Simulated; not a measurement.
**Single-point calculation, with input and output: GaSb (part 2 of 2)**

GaSb (slab, 18 atoms in the cell); DFT PBEsol, scalar-relativistic, plane waves, PAW, no spin polarisation; cutoff 420 eV, 6×5×1 k-mesh, Gaussian smearing of 0.1 eV. The structure derives from an entry of the Crystallography Open Database. It belongs to a series of runs on one base structure; here: (2 1 0) slab cut from the bulk.

Geometry of the input (Å; fractional positions):
```
6.1112  0.0000  0.0000
-3.0556  6.8326  0.0000
0.0000  0.0000  26.6154
Sb 0.1000  0.7000  0.2818
Ga 0.7000  0.4000  0.3075
Sb 0.8000  0.1000  0.3331
Ga 0.4000  0.8000  0.3588
Sb 0.5000  0.5000  0.3845
Ga 0.1000  0.2000  0.4101
Sb 0.2000  0.9000  0.4358
Ga 0.8000  0.6000  0.4615
Sb 0.9000  0.3000  0.4872
Ga 0.5000  0.0000  0.5128
Sb 0.6000  0.7000  0.5385
Ga 0.2000  0.4000  0.5642
Sb 0.3000  0.1000  0.5899
Ga 0.9000  0.8000  0.6155
Sb -0.0000  0.5000  0.6412
Ga 0.6000  0.2000  0.6669
Sb 0.7000  0.9000  0.6925
Ga 0.3000  0.6000  0.7182
```

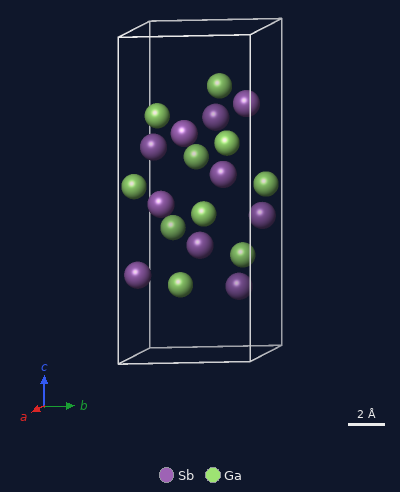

The structure as given in the input (spheres-only view of the cell of the calculation, with the vacuum cut short, seen slightly off an axis). An atom can appear more than once, as a periodic image.

### Log, continued
```
  k-point 0: bands = ["-27.7585", "-27.7566", "-27.7512", "-27.7494", "-27.7472", "-27.7457", "-27.7439", "-27.7426", "-27.7379", "-27.7364", "-27.7350", "-27.7322", "-27.7306", "-27.7295", "-27.7276", "-27.7241", "-27.7234", "-27.7197", "-27.7183", "-27.7158", "-27.7141", "-27.7118", "-27.7113", "-27.7095", "-27.7034", "-27.7024", "-27.7002", "-27.6985", "-27.6910", "-27.6831", "-27.4882", "-27.4849", "-27.4486", "-27.4313", "-27.4269", "-27.4094", "-27.3945", "-27.3184", "-27.2851", "-27.2517", "-27.2215", "-27.2119", "-27.1164", "-27.1055", "-27.0773", "-14.1044", "-14.0995", "-14.0842", "-14.0401", "-14.0396", "-14.0358", "-14.0336", "-14.0314", "-14.0178", "-14.0146", "-14.0049", "-14.0004", "-13.9988", "-13.9978", "-13.9834", "-13.9781", "-13.9725", "-13.9674", "-13.9666", "-13.9605", "-13.9564", "-13.9344", "-13.9335", "-13.9316", "-13.9299", "-13.9295", "-13.9259", "-13.9221", "-13.9175", "-13.9165", "-13.9058", "-13.8924", "-13.8786", "-13.8772", "-13.8672", "-13.8314", "-13.7918", "-13.7699", "-13.7639", "-13.7472", "-13.7396", "-13.7272", "-13.7044", "-13.6942", "-13.6877", "-10.3121", "-9.7403", "-8.9595", "-8.2784", "-8.2613", "-8.2136", "-7.9440", "-7.7597", "-7.4956", "-5.5949", "-5.4982", "-5.4384", "-5.2918", "-5.0995", "-4.6790", "-3.6832", "-2.5253", "-2.5102", "-2.1469", "-2.1194", "-2.0588", "-1.9398", "-1.8688", "-1.5426", "-1.4985", "-1.2722", "-1.2090", "-0.9686", "-0.7851", "-0.4535", "-0.1883", "0.1355", "0.1912", "0.4338", "0.6492", "1.0382", "1.1095", "1.4011", "1.7906", "2.4236", "2.7359", "2.9832", "3.1589", "3.3217", "3.5224", "3.6031", "3.6995", "3.8224", "4.0844", "4.1891", "4.2286", "4.4450", "4.6141", "4.7056", "5.0028", "5.0283", "5.1355", "5.2905", "5.3995", "5.4422", "5.4621", "5.6025"]
  k-point 1: bands = ["-27.7586", "-27.7566", "-27.7513", "-27.7493", "-27.7472", "-27.7457", "-27.7439", "-27.7426", "-27.7381", "-27.7363", "-27.7350", "-27.7322", "-27.7306", "-27.7295", "-27.7276", "-27.7241", "-27.7235", "-27.7198", "-27.7182", "-27.7158", "-27.7141", "-27.7118", "-27.7112", "-27.7095", "-27.7037", "-27.7021", "-27.7002", "-27.6985", "-27.6910", "-27.6831", "-27.4882", "-27.4849", "-27.4486", "-27.4313", "-27.4269", "-27.4094", "-27.3945", "-27.3184", "-27.2851", "-27.2517", "-27.2215", "-27.2119", "-27.1164", "-27.1055", "-27.0773", "-14.1043", "-14.0995", "-14.0843", "-14.0408", "-14.0395", "-14.0357", "-14.0330", "-14.0314", "-14.0176", "-14.0145", "-14.0053", "-14.0020", "-13.9988", "-13.9967", "-13.9826", "-13.9780", "-13.9728", "-13.9680", "-13.9661", "-13.9605", "-13.9570", "-13.9344", "-13.9336", "-13.9312", "-13.9301", "-13.9293", "-13.9260", "-13.9219", "-13.9179", "-13.9162", "-13.9058", "-13.8924", "-13.8786", "-13.8772", "-13.8672", "-13.8313", "-13.7919", "-13.7699", "-13.7641", "-13.7471", "-13.7396", "-13.7273", "-13.7044", "-13.6942", "-13.6876", "-10.2035", "-9.6385", "-8.8916", "-8.7610", "-8.3881", "-8.1462", "-7.9591", "-7.8001", "-7.5559", "-5.6523", "-5.4980", "-5.3291", "-5.0705", "-4.7088", "-4.5443", "-3.8159", "-2.4299", "-2.3095", "-2.2831", "-2.2580", "-1.8660", "-1.8016", "-1.7358", "-1.6593", "-1.4412", "-1.2313", "-1.1298", "-1.0117", "-0.8906", "-0.6415", "-0.2188", "-0.0431", "0.2733", "0.4608", "0.5990", "0.9957", "1.0829", "1.3299", "1.7485", "2.3147", "2.5962", "2.7457", "3.0874", "3.1476", "3.3731", "3.4374", "3.4831", "3.5383", "3.7984", "3.9235", "4.0372", "4.2562", "4.4408", "4.4690", "4.8579", "4.9908", "5.1267", "5.2575", "5.3711", "5.4882", "5.6882", "5.7329"]
  k-point 2: bands = ["-27.7587", "-27.7565", "-27.7514", "-27.7492", "-27.7472", "-27.7457", "-27.7439", "-27.7426", "-27.7383", "-27.7362", "-27.7349", "-27.7322", "-27.7306", "-27.7295", "-27.7275", "-27.7242", "-27.7236", "-27.7199", "-27.7181", "-27.7157", "-27.7141", "-27.7118", "-27.7111", "-27.7096", "-27.7040", "-27.7019", "-27.7001", "-27.6984", "-27.6910", "-27.6830", "-27.4882", "-27.4849", "-27.4486", "-27.4313", "-27.4269", "-27.4094", "-27.3945", "-27.3184", "-27.2851", "-27.2517", "-27.2215", "-27.2119", "-27.1164", "-27.1055", "-27.0773", "-14.1043", "-14.0996", "-14.0844", "-14.0415", "-14.0400", "-14.0353", "-14.0318", "-14.0314", "-14.0172", "-14.0140", "-14.0070", "-14.0033", "-13.9987", "-13.9959", "-13.9814", "-13.9775", "-13.9733", "-13.9684", "-13.9655", "-13.9609", "-13.9578", "-13.9343", "-13.9338", "-13.9310", "-13.9301", "-13.9288", "-13.9264", "-13.9216", "-13.9184", "-13.9158", "-13.9059", "-13.8924", "-13.8785", "-13.8772", "-13.8671", "-13.8311", "-13.7919", "-13.7699", "-13.7645", "-13.7467", "-13.7398", "-13.7275", "-13.7044", "-13.6941", "-13.6876", "-9.8863", "-9.3888", "-9.3463", "-8.8717", "-8.6362", "-8.2466", "-7.9998", "-7.8693", "-7.6447", "-5.6981", "-5.4082", "-5.2946", "-4.7748", "-4.3655", "-3.9258", "-3.5768", "-3.0757", "-2.3399", "-2.2841", "-2.1612", "-1.7052", "-1.6952", "-1.5187", "-1.4181", "-1.3452", "-1.3178", "-1.1466", "-0.9198", "-0.8295", "-0.6444", "-0.4794", "-0.2773", "0.2052", "0.2952", "0.4557", "0.8608", "1.0403", "1.3343", "1.6257", "2.1751", "2.2544", "2.4832", "2.6598", "2.8286", "3.0840", "3.2022", "3.3717", "3.4222", "3.5910", "3.7132", "3.9290", "4.0172", "4.2337", "4.5708", "4.7511", "4.9085", "5.1420", "5.3647", "5.6468", "5.6779", "5.8311", "5.8757"]
  k-point 15: bands = ["-27.7586", "-27.7564", "-27.7510", "-27.7492", "-27.7472", "-27.7458", "-27.7440", "-27.7425", "-27.7380", "-27.7362", "-27.7352", "-27.7322", "-27.7307", "-27.7295", "-27.7275", "-27.7244", "-27.7229", "-27.7196", "-27.7184", "-27.7159", "-27.7140", "-27.7120", "-27.7111", "-27.7097", "-27.7036", "-27.7022", "-27.7002", "-27.6985", "-27.6910", "-27.6831", "-27.4882", "-27.4849", "-27.4486", "-27.4313", "-27.4269", "-27.4094", "-27.3945", "-27.3184", "-27.2851", "-27.2517", "-27.2215", "-27.2119", "-27.1164", "-27.1055", "-27.0773", "-14.1042", "-14.0981", "-14.0846", "-14.0406", "-14.0365", "-14.0341", "-14.0313", "-14.0294", "-14.0147", "-14.0133", "-14.0110", "-14.0041", "-13.9994", "-13.9974", "-13.9813", "-13.9781", "-13.9754", "-13.9704", "-13.9671", "-13.9620", "-13.9555", "-13.9344", "-13.9330", "-13.9314", "-13.9308", "-13.9276", "-13.9256", "-13.9242", "-13.9202", "-13.9186", "-13.9067", "-13.8921", "-13.8782", "-13.8770", "-13.8669", "-13.8310", "-13.7918", "-13.7699", "-13.7653", "-13.7480", "-13.7400", "-13.7283", "-13.7043", "-13.6940", "-13.6876", "-9.4604", "-9.2522", "-9.0600", "-8.8757", "-8.7879", "-8.5608", "-8.3873", "-8.0969", "-7.5599", "-5.4082", "-5.2324", "-5.0715", "-4.9321", "-4.8710", "-4.3929", "-3.9950", "-3.6921", "-3.2251", "-2.3191", "-2.1449", "-1.9043", "-1.7007", "-1.3522", "-1.1643", "-0.9516", "-0.8610", "-0.7407", "-0.6139", "-0.5562", "-0.4238", "-0.2734", "-0.1211", "0.0887", "0.4827", "0.5771", "0.7778", "1.0941", "1.3340", "1.3741", "2.0138", "2.6384", "2.7894", "3.1947", "3.3108", "3.5497", "3.6817", "3.8822", "4.2650", "4.4937", "4.5951", "4.6656", "4.7983", "4.8625", "4.9965", "5.0800", "5.1983", "5.2805", "5.3814", "5.4996", "5.5425", "5.7937", "5.8783"]
```

### Results in brief

- outcome: converged
- electrons treated: 252
- free energy: −91357.7992 eV
- work function, top face: 4.55 eV
- work function, bottom face: 4.73 eV
- Fermi energy: 0.991 eV
- gap on the k-point mesh: none (metallic)
- work function (upper face): 4.55 eV
- largest force (length of the vector): 1.128 eV/Å
- hardware: 2 threads of Intel Xeon (Granite Rapids), 32 GiB of memory available, shared host
- wall time: 77 s (CPU time 2.5 min)
- peak memory: 3.1 GiB
